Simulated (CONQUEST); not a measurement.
## TeO$_{2}$: 7 runs along one coordinate

System: TeO$_{2}$ (P4₁2₁2, 12 atoms in the cell).
Method: Kohn-Sham DFT of a periodic cell, PBEsol, PseudoDojo NC PBEsol, no spin polarisation (CONQUEST 1.3).

The 7 runs differ only in the geometry, by an even scaling of the cell at fixed fractional positions. The structure derives from an entry of the Crystallography Open Database.

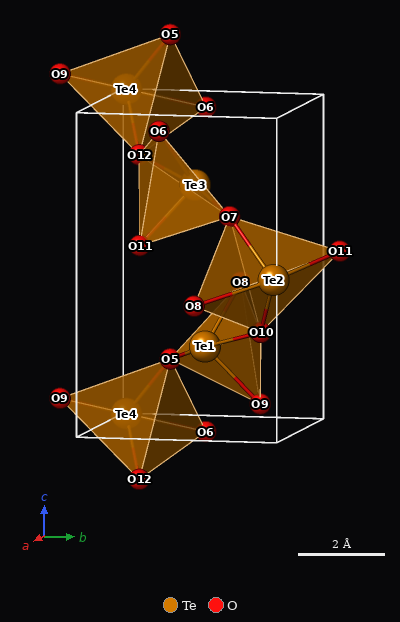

Figure 1. The structure of run 4 (polyhedral view of the cell of the calculation, seen slightly off an axis; polyhedra are completed across the faces of the cell; atoms are numbered from 1 in the order of the input).

**Input of run 4**
```
IO.Title TeO2
IO.Coordinates coords.dat
IO.FractionalAtomicCoords T
IO.Iprint 2
IO.Iprint_init 1
General.NumberOfSpecies 2
General.PseudopotentialType hamann
AtomMove.TypeOfRun static
AtomMove.FullStress T
Grid.PointsAlongX 60
Grid.PointsAlongY 60
Grid.PointsAlongZ 80
DM.SolutionMethod diagon
Diag.MPMesh T
Diag.GammaCentred T
Diag.MPMeshX 6
Diag.MPMeshY 6
Diag.MPMeshZ 4
Diag.kT 0.00183747
minE.SCTolerance 1e-6
SC.MaxIters 100
IO.AtomChargeOutput T
%block ChemicalSpeciesLabel
1 127.600 Te
2 16.000 O
%endblock
```

Command:
```bash
OMP_NUM_THREADS=1 Conquest
```

Lattice vectors (Å) and fractional positions of run 4:
```
   4.796000    0.000000    0.000000
   0.000000    4.796000    0.000000
   0.000000    0.000000    7.626000
Te  0.480000  0.520000  0.250000
Te  0.980000  0.980000  0.500000
Te  0.520000  0.480000  0.750000
Te  0.020000  0.020000  0.000000
O   0.142000  0.268000  0.182000
O   0.768000  0.358000  0.932000
O   0.858000  0.732000  0.682000
O   0.232000  0.642000  0.432000
O   0.358000  0.768000  0.068000
O   0.732000  0.858000  0.318000
O   0.642000  0.232000  0.568000
O   0.268000  0.142000  0.818000
```

Run 2 has the same physical settings and fractional positions; its lattice vectors (Å) are:
```
   4.731181    0.000000    0.000000
   0.000000    4.731181    0.000000
   0.000000    0.000000    7.522933
```

**Results, with one run withheld**

```tsv
run	volume per atom (Å³)	free energy per atom, from the lowest run given (meV)	pressure (GPa)	gap on the mesh (eV)
1	13.740	90.73	19.71	3.00
2	14.033	?	?	?
3	14.325	34.56	11.35	2.84
4	14.618	17.21	7.76	2.75
5	14.910	6.08	4.51	2.66
6	15.202	0.55	1.59	2.58
7	15.495	0.00	−0.99	2.49
```

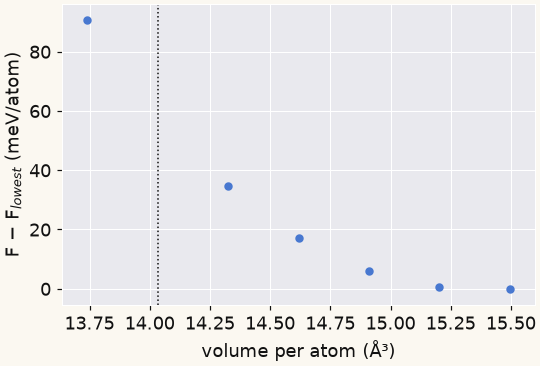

Figure 2. Free energy per atom of the runs given; the dotted line marks run 2.

Estimate the energy of run 2 from the others.

A cubic polynomial in V^(−2/3) (the Birch–Murnaghan form), fitted to the 6 runs given, misses them by at most 0.01 meV per atom. With x = V^(−2/3) − 0.16667 Å⁻², it reads F = 13.634 + 5641.2 x + 5.7338e+05 x² + 9.2552e+05 x³ (meV per atom). At run 2 it gives 58.75 meV per atom, and the run itself gives 58.90. The slope of the fit gives a pressure −dF/dV of 15.30 GPa there, and the run prints 15.31 GPa. The fit has its minimum at 15.381 Å³ per atom, where V d²F/dV² gives 135 GPa. Cell shape and fractional positions are held, so this is the stiffness under even scaling; the relaxed bulk modulus wasn't computed. The gap on the mesh goes, without turning, from 3.00 eV in run 1 to 2.49 eV in run 7; run 2 has 2.92 eV. These are gaps of this functional on this mesh, which can miss the band edges; they aren't the measured gap.

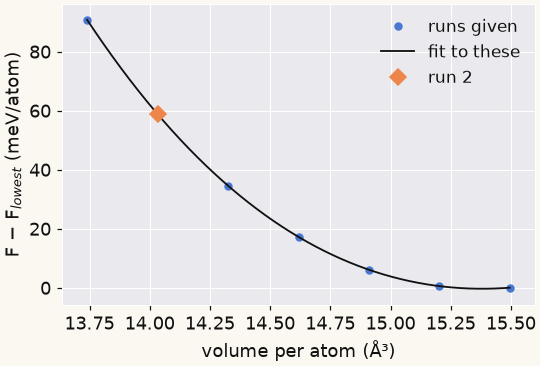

Figure 3. The fit and the withheld run.

**Some lines of the output (run 2)**
```
[...]
      Using Fermi-Dirac smearing
          DFT Total Energy                 :      -549.347923239684519 Ha
          DFT Total Energy                 :      -549.920854035123739 Ha
          DFT Total Energy                 :      -550.148634246928168 Ha
          DFT Total Energy                 :      -550.148625150277439 Ha
          DFT Total Energy                 :      -550.149611622287694 Ha
          DFT Total Energy                 :      -550.149618014171210 Ha
          DFT Total Energy                 :      -550.149618592351885 Ha
          DFT Total Energy                 :      -550.149618608329774 Ha
      |* DFT total energy        =      -550.149618608329774 Ha
    force: Average pressure:     15.30615738 GPa
```

Notes: With a small basis of atomic orbitals these values can differ much from converged plane-wave results.

Cost: 7 timed runs behind this (PBEsol equation of state) took 5.7 to 7.8 min of wall time each (median 6.3 min), on one thread of AMD EPYC (Zen 3). The hosts were shared, so the times are rough.
